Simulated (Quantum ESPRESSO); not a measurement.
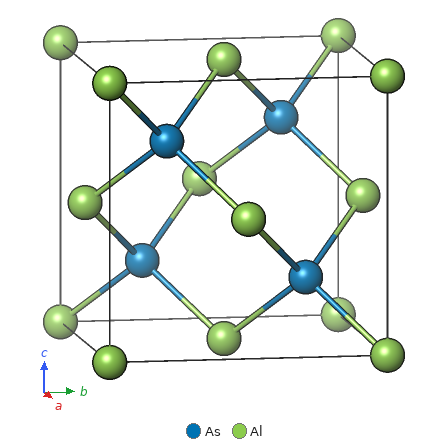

System: AlAs, space group F-43m (No. 216). The picture shows the conventional cell.

Starting cell:
```xyz
2
Lattice="0.0000 2.8304 2.8304 2.8304 0.0000 2.8304 2.8304 2.8304 0.0000" Properties=species:S:1:pos:R:3 pbc="T T T"
As    4.2456    4.2456    4.2456
Al    0.0000    0.0000    0.0000
```

Calculation (Quantum ESPRESSO 7.5): plane-wave DFT, no spin polarisation; energies at scaled volumes of the given cell, shape and fractions fixed, counted from the fit's minimum, third-order Birch-Murnaghan fit. Level: PBE with TS.

| setting | value |
| --- | --- |
| k mesh | 8×8×8 |
| occupations | Fermi–Dirac |
| smearing width | 0.05 eV |
| potentials | PseudoDojo 0.4.1 SR PBE standard |
| wave cutoff | 1143 eV |
| density cutoff | 4572 eV |

Describe the result: the energy against volume. The volume takes the values 21.31, 21.77, 22.22, 22.67, 23.13, 23.58, 24.04 Å³/atom.

A third-order Birch–Murnaghan fit gives V0 = 23.09 Å³/atom, B0 = 71.7 GPa and B′ = 4.3. The energy is 35.09 meV/atom at volume 21.31 Å³/atom and 8.11 meV/atom at 24.04 Å³/atom; the lowest computed point is at volume 23.13 Å³/atom (0.02 meV/atom), in a single well.

```
volume (Å³/atom)  energy (meV/atom)
           21.31              35.09
           21.77              18.73
           22.22               7.78
           22.67               1.71
           23.13               0.02
           23.58               2.28
           24.04               8.11
```

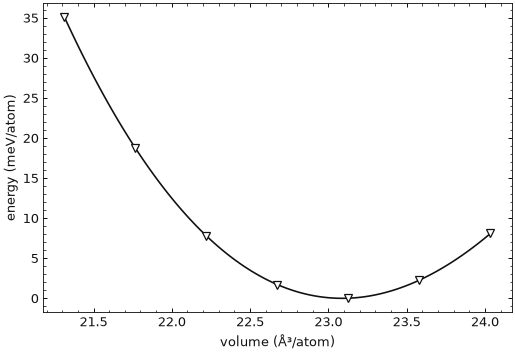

The Quantum ESPRESSO run behind this (2 atoms in its input) needed 2.8 min on one thread of Arm Neoverse V2. Command: `OMP_NUM_THREADS=1 pw.x -in pw.in > pw.out`. The host was shared with other jobs.
